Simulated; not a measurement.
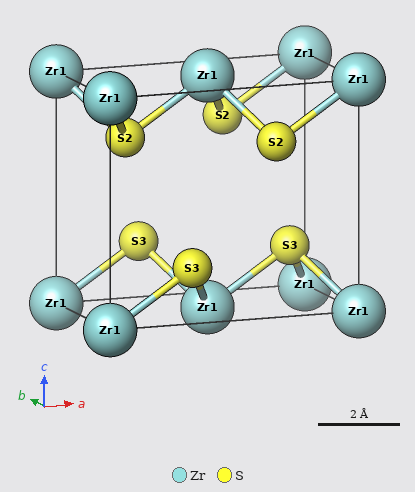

Fig. 1: The structure as given in the input (ball-and-stick view of the cell 2 times as large as that of the calculation, set on its symmetry axes, seen slightly off an axis; atoms are numbered from 1 in the order of the input). Near neighbours in the crystal (not all of them lie inside the picture): Zr has 6 S at 2.57 to 2.61 Å; S has 3 Zr at 2.57 to 2.61 Å.

**ZrS₂: band-structure calculation (part 1 of 2)**

The run: band-structure calculation of ZrS₂ (C2/m, 3 atoms in the cell). Method and program: DFT, HSE06, plane waves, PAW, no spin polarisation (unnamed code).

The structure derives from a Materials Project entry. The geometry comes from this level: r2scan-rvv10 (a point of a series of strains). It belongs to a series of runs on one base structure; here: uniaxial_y strain +4.0%. Figures and captions count atoms from 1; the log counts them from 0 in places.

What the program printed
```
Warning: output.stress: scf.convergence.dr2_threshold = 1e-7 eV (the SCF's general default) is looser than the 3e-10 eV advised for a printed stress (1e-10 eV for each atom of the cell: 3). What an SCF threshold leaves in a stress goes as its square root, and in the free energy as the threshold itself, and one threshold admits the most on a small cell: of the crystals measured, under no hybrid functional and no lock of the moments, on runs that ended without the residual-converged pass, on stresses that held no estimate of that error, the worst erred by over 100 MPa in a component at 1e-7 eV an atom and by under 5 at 1e-10. Set scf.convergence.dr2_threshold to 3e-10 eV or tighter. The threshold is an SCF's pass mark: one that does not reach it within its budget of iterations ends unconverged, or closes short of it on a stop that the run arms, and scf.convergence.dr2_threshold's page says what that costs each kind of run
Warning: output.stress: scf.exx.energy_threshold = 1e-6 eV is looser than the 3e-8 eV advised for a stress under a hybrid functional (1e-8 eV for each atom of the cell: 3). Every SCF of the exchange loop can meet its threshold on dr2 while the loop round them stops early: no threshold on dr2 bounds what that leaves in the stress. Set scf.exx.energy_threshold to 3e-8 eV or tighter. The threshold is the loop's pass mark: a loop that does not reach it within its budget of cycles ends unconverged, and scf.exx.energy_threshold's page has the law
scf.n_extra_bands = 4 over 12 filled bands (N_el = 24.0): the run solves 16 bands
Engine: dft, x86_64-unknown-linux-gnu
Pseudopotentials: kind: paw
Pseudopotential: Zr, paw, valence charge 12, recommended cutoff 420 eV (normal), Zr.paw
Pseudopotential: S, paw, valence charge 6, recommended cutoff 420 eV (normal), S.paw
Functional definition: HSE06
  parameter a = 0.25
  parameter omega = 0.11/bohr
  exchange = pbe_x - a*pbe_x_sr(omega) + a*exact_x_sr(omega)
  correlation = pbe_c
davidson cushion auto → on  (no smearing: the cushion is to keep the highest requested band from converging to the state above it; pin scf.eigensolver.cushion to override)
Crystal: 3 atoms, lattice volume = 71.194 Å³
Basis set: ecut = 420 eV, 1415 PW (Γ), exchange–correlation on 50×54×80 points (8 copies of the dense FFT grid, shifted against one another)
Bands: 16, of which v1, the nominal top of the filled ones, is band 12 counted from 1 (11 counted from 0)
Symmetry: 4 space group operations
Space group: C2/m (ITA 12), of the structure as read, at distance tolerance 4.1e-5 Å
k-points: 47 of 144
Non-local potential: Zr, projectors of the file, l = 0: 3, l = 1: 2, l = 2: 2, l = 3: 2
Non-local potential: S, projectors of the file, l = 0: 2, l = 1: 2, l = 2: 2
PAW form: soft (Blöchl's): semilocal exchange-correlation on the pseudo side does not see the compensation charge
PAW frozen core: Zr, regenerated for the run's functional, and the local potential with it (the file was generated under x = pbe(κ = 0.804, μ = 0.2195149727645171), c = pbe(β = 0.06672455060314922))
PAW frozen core: S, regenerated for the run's functional, and the local potential with it (the file was generated under x = pbe(κ = 0.804, μ = 0.2195149727645171), c = pbe(β = 0.06672455060314922))
PAW one-centre angular grid: Zr, 590 points (default); XC on 64 Gauss nodes
PAW one-centre angular grid: S, 110 points (default); XC on 64 Gauss nodes
Initial density: superposition of atomic densities (neutral atoms: chi_scale 0, normalization atom), corrected by the library's trained network
Initial wavefunctions: pseudopotential atomic-orbital guess
Functional: x = pbe(κ = 0.804, μ = 0.2195149727645171), c = pbe(β = 0.06672455060314922), warm-up for x = pbe(κ = 0.804, μ = 0.2195149727645171) + 0.25 (exact − pbe) at short range (hse, ω = 0.20786987370883472 Å⁻¹), c = pbe(β = 0.06672455060314922); HSE06 as pw.x's `hse` composes it (authors' and Libxc's form: `xc: wpbeh`)
SCF iter   1: F=—  HF=-5992.579955 eV  |F-HF|=—  |Δ(HF+E_count)|=         —  Δρ=1.54e-3  dr2=2.03e-3  ethr=1.77e-3  ⟨swp⟩=6.1  Hψ=3319  notcnv=0
preconditioner: auto → none  [insulator: Δε(μ)=0.941 eV  Ē_g=7.627 eV  n_scr=22 (ndim 8)  ℏωp=17.6 eV  f_vac=0.021]
SCF iter   2: F=—  HF=-5992.580799 eV  |F-HF|=—  |Δ(HF+E_count)|=   8.44e-4  Δρ=8.41e-4  dr2=1.08e-3  ethr=8.47e-6  ⟨swp⟩=4.6  Hψ=2819  notcnv=0  defer=2
SCF iter   3: F=—  HF=-5992.580723 eV  |F-HF|=—  |Δ(HF+E_count)|=   7.61e-5  Δρ=5.41e-4  dr2=2.44e-4  ethr=4.52e-6  ⟨swp⟩=3.2  Hψ=2022  notcnv=0  defer=1
iter 4 solved again at ethr=9.95e-8 eV; its pass at ethr=1.02e-6 eV (dr2=2.39e-5 eV) is discarded
SCF iter   4: F=-5992.580825 eV  HF=-5992.580789 eV  |F-HF|=3.61e-5  |Δ(HF+E_count)|=   6.62e-5  Δρ=2.33e-4  dr2=2.26e-5  ethr=9.95e-8  ⟨swp⟩=2.4  Hψ=3502  notcnv=0  defer=1
SCF 1 stopped early in 4 iterations: F = -5992.580825 eV  dr2 = 2.26e-5
  greatest PAW one-centre occupation: 0.995 electrons in one spin orbital (limit 2), on the Zr atom at site 0 (counted from 0), in its partial waves of l = 0
Initial density: handed on by an earlier stage of this run
Initial wavefunctions: those handed on with the density
Functional: x = pbe(κ = 0.804, μ = 0.2195149727645171) + 0.25 (exact − pbe) at short range (hse, ω = 0.20786987370883472 Å⁻¹), c = pbe(β = 0.06672455060314922); HSE06 as pw.x's `hse` composes it (authors' and Libxc's form: `xc: wpbeh`)
Exchange kernel: α = 0.2500, screened, ω = 0.2079 Å⁻¹, Wigner–Seitz truncation, v(0) = 1046.4737 eV·Å³, q-mesh 6×6×4, nearest image of the exchange supercell L = 22.05 Å, pair-density grid 15×15×25, without the augmentation charges, whose exchange is taken in its separable form by FFT convolution over the k-point mesh (sized by the pseudopotential files, 24×24×40 at the most), smooth part of the exact exchange by density-matrix convolution
Frozen-core exchange: fock
SCF iter   1: F=—  HF=-5996.273330 eV  |F-HF|=—  |Δ(HF+E_count)|=         —  Δρ=8.62e-3  dr2=1.49e-1  ethr=9.43e-7  ⟨swp⟩=7.5  Hψ=4319  notcnv=0
preconditioner: auto → none  [insulator: Δε(μ)=1.935 eV  Ē_g=9.321 eV  n_scr=22 (ndim 8)  ℏωp=17.6 eV  f_vac=0.020]
SCF iter   2: F=—  HF=-5996.252772 eV  |F-HF|=—  |Δ(HF+E_count)|=   2.06e-2  Δρ=6.23e-3  dr2=9.39e-2  ethr=9.43e-7  ⟨swp⟩=7.0  Hψ=3981  notcnv=0
SCF iter   3: F=—  HF=-5996.233225 eV  |F-HF|=—  |Δ(HF+E_count)|=   1.95e-2  Δρ=1.71e-3  dr2=3.40e-3  ethr=9.43e-7  ⟨swp⟩=5.9  Hψ=3554  notcnv=0
SCF iter   4: F=—  HF=-5996.244048 eV  |F-HF|=—  |Δ(HF+E_count)|=   1.08e-2  Δρ=1.26e-3  dr2=1.64e-3  ethr=9.43e-7  ⟨swp⟩=4.0  Hψ=2928  notcnv=0
SCF iter   5: F=—  HF=-5996.243587 eV  |F-HF|=—  |Δ(HF+E_count)|=   4.61e-4  Δρ=3.25e-4  dr2=5.75e-5  ethr=9.43e-7  ⟨swp⟩=4.0  Hψ=2563  notcnv=0
SCF iter   6: F=—  HF=-5996.243775 eV  |F-HF|=—  |Δ(HF+E_count)|=   1.88e-4  Δρ=1.45e-4  dr2=1.51e-5  ethr=1.48e-7  ⟨swp⟩=3.7  Hψ=2399  notcnv=0
SCF iter   7: F=-5996.243771 eV  HF=-5996.243771 eV  |F-HF|=1.91e-7  |Δ(HF+E_count)|=   4.47e-6  Δρ=1.11e-5  dr2=1.10e-6  ethr=5.88e-8  ⟨swp⟩=3.0  Hψ=1984  notcnv=0
SCF 2 stopped early in 7 iterations: F = -5996.243771 eV  dr2 = 1.10e-6
  Residual-converged pass: ⟨swp⟩=4.0  Hψ=2201  notcnv=0  max |occ|·‖R‖ = 6.6e-6 eV (tolerance 6.7e-6 eV)  dr2=1.11e-6  dr2_onsite=1.85e-9  max |Δocc| = 0.0e0
  greatest PAW one-centre occupation: 0.993 electrons in one spin orbital (limit 2), on the Zr atom at site 0 (counted from 0), in its partial waves of l = 0
hybrid outer 1: dexx = +1.283e-2 eV, tail = 1.04e-5 eV
Exchange kernel: α = 0.2500, screened, ω = 0.2079 Å⁻¹, Wigner–Seitz truncation, v(0) = 1046.4737 eV·Å³, q-mesh 6×6×4, nearest image of the exchange supercell L = 22.05 Å, pair-density grid 15×15×25, without the augmentation charges, whose exchange is taken in its separable form by FFT convolution over the k-point mesh (sized by the pseudopotential files, 24×24×40 at the most), smooth part of the exact exchange by density-matrix convolution
Frozen-core exchange: fock
SCF iter   1: F=—  HF=-5996.243677 eV  |F-HF|=—  |Δ(HF+E_count)|=         —  Δρ=3.28e-5  dr2=5.94e-7  ethr=2.16e-7  ⟨swp⟩=3.1  Hψ=1931  notcnv=0
preconditioner: auto → none  [insulator: Δε(μ)=1.741 eV  Ē_g=9.110 eV  n_scr=22 (ndim 8)  ℏωp=17.6 eV  f_vac=0.022]
SCF iter   2: F=—  HF=-5996.243677 eV  |F-HF|=—  |Δ(HF+E_count)|=   1.17e-7  Δρ=1.30e-5  dr2=7.72e-8  ethr=2.10e-9  ⟨swp⟩=4.0  Hψ=2481  notcnv=0
SCF iter   3: F=—  HF=-5996.243677 eV  |F-HF|=—  |Δ(HF+E_count)|=   1.84e-7  Δρ=3.59e-6  dr2=8.49e-9  ethr=2.26e-10  ⟨swp⟩=4.6  Hψ=2361  notcnv=0  defer=12
SCF iter   4: F=—  HF=-5996.243677 eV  |F-HF|=—  |Δ(HF+E_count)|=   2.33e-9  Δρ=4.93e-7  dr2=6.73e-10  ethr=2.96e-11  ⟨swp⟩=3.0  Hψ=2237  notcnv=0  defer=1
SCF iter   5: F=-5996.243677 eV  HF=-5996.243677 eV  |F-HF|=5.33e-10  |Δ(HF+E_count)|=   5.13e-9  Δρ=6.72e-7  dr2=6.48e-10  ethr=1.00e-12  ⟨swp⟩=6.3  Hψ=2962  notcnv=0  reapply=3
SCF 3 converged in 5 iterations: F = -5996.243677 eV  dr2 = 6.48e-10
  Residual-converged pass: ⟨swp⟩=2.2  Hψ=1503  notcnv=0  max |occ|·‖R‖ = 5.4e-7 eV (tolerance 5.4e-7 eV)  dr2=6.48e-10  dr2_onsite=9.51e-12  max |Δocc| = 0.0e0
```

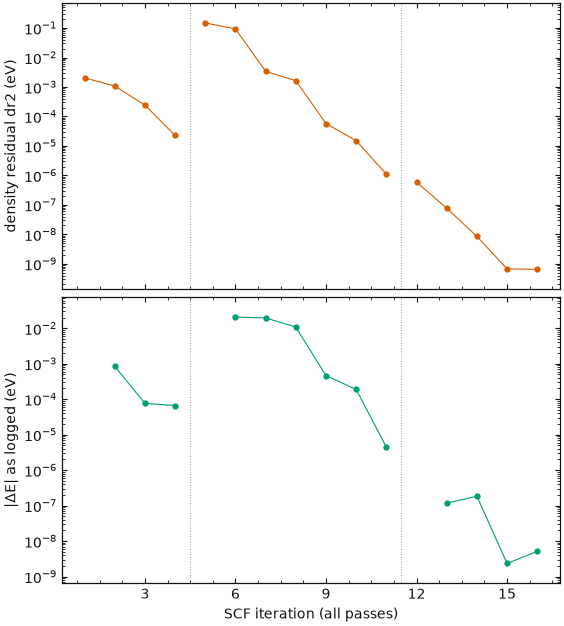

Fig. 2: Convergence of the self-consistent field: density residual dr2 and size of the energy change against the SCF iteration. The run starts with a semilocal functional; after that each stretch between dotted lines is one SCF of the hybrid functional between two exact rebuilds of the exchange operator by the outer loop. Early passes are stopped at a loose threshold. The passes take 4, 7 and 5 iterations.

```
hybrid outer 2: dexx = +2.609e-7 eV, tail = 4.06e-9 eV, Δε = 6.19e-4 eV (about 1.22e-5 eV left of the loop's levels), ΔF = 3.56e-3 eV/Å (tail 2.85e-4)
NSCF: frozen V_eff on 8 k-points
hybrid SCF converged: 2 outer / 12 inner (+4 warm-up), last move |dexx| = 2.61e-7 eV, tail = 4.06e-9 eV
Stability not checked: this state was not tested for a lower state beside it, because the functional holds exact exchange (a hybrid, or Hartree-Fock), whose exchange loop this test does not read (fock_operator; see scf.lower_state_search)
Free energy (F): -5996.243677 eV
Frozen-core exchange: fock
Harris-Foulkes:  -5996.243677 eV  (|F-HF|=5.33e-10)
Internal energy: -5996.243677 eV  (E = F + TS)
E sigma→0 (E₀):  -5996.243677 eV
Fermi energy:    6.117780 eV
--- Per-component energies (eV) ---
  E_band       = -217.219579
  E_kinetic    = 543.708313
  E_local      = -1326.344723  (includes V_loc(G=0)·N_el)
  E_nonlocal   = 132.787853
  E_hartree    = 461.298336
  E_xc         = -286.021954
  E_vxc        = -292.865533  (∫ρ·V_xc dr)
  E_exx        = -53.983712  (= α·E_x^exact, valence–valence)
  E_paw        = -4172.919683  (= ΣΔE_a)
  E_vpaw       = -89.135608  (= ΣTr[D̂ρ^β])
  E_aug_tail   = 0.000027  (compensation charges beyond the density's cutoff)
  E_ewald      = -1294.187339
  E_core_change = -0.580796  (= ΣΔE_core)
  E_smearing   = -0.000000  (= −TS)
  E_closure    = -0.000000  (closes the sum)
  Σ components = -5996.243677   (vs F -5996.243677, Δ=0.00e0)
--- Forces (eV/Å), atoms counted from 1 ---
  atom   1  Zr     0.00000000     0.00000000     0.00000000
  atom   2  S     -0.00000000    -0.00883593     0.18591712
  atom   3  S      0.00000000     0.00883593    -0.18591712
  max |Σ_I F_I| component: 0.00e0 eV/Å
--- Stress (GPa, compression-positive) ---
       -1.072484      -0.000000      -0.000000
       -0.000000      -5.235767      -0.016289
       -0.000000      -0.016289       0.251364
  P = ⅓ Tr σ = -2.0190 GPa (-20.190 kbar)
--- Band table (eV; the first three rows and the last of 47) ---
  k-point 0: bands = ["-46.5185", "-23.1722", "-23.0163", "-23.0056", "-7.9311", "-6.2898", "1.3612", "2.6875", "2.9027", "5.6930", "5.9165", "6.1178", "8.2564", "8.5491", "9.4871", "11.8877"]
  k-point 1: bands = ["-46.5185", "-23.1724", "-23.0163", "-23.0056", "-7.8215", "-6.4686", "1.8187", "2.7078", "2.9246", "5.2736", "5.6367", "5.8437", "8.2383", "8.5315", "9.6367", "12.0774"]
  k-point 2: bands = ["-46.5185", "-23.1725", "-23.0163", "-23.0056", "-7.6784", "-6.6777", "2.5192", "2.7319", "2.9471", "4.2881", "5.5693", "5.7722", "8.2173", "8.5133", "9.7091", "12.2885"]
  k-point 46: bands = ["-46.5004", "-23.2502", "-23.1198", "-23.0972", "-6.7308", "-6.5117", "1.6988", "2.4692", "3.2727", "3.7091", "3.8993", "4.5906", "8.7132", "9.6877", "10.4493", "11.8032"]
```

Time and hardware: the HSE06 single point behind this (3 atoms in its input) took 76 s on 4 threads of Intel Xeon Platinum 8259CL (Skylake/Cascade Lake), with a peak memory of 2.1 GiB. The command was `dft run input.yaml --threads 4 --pin off --max-ram 5529MiB --backend cpu --events-out ev --progress --plain --runs-dir out`. The host was shared with other jobs. The unnamed code was a development build.
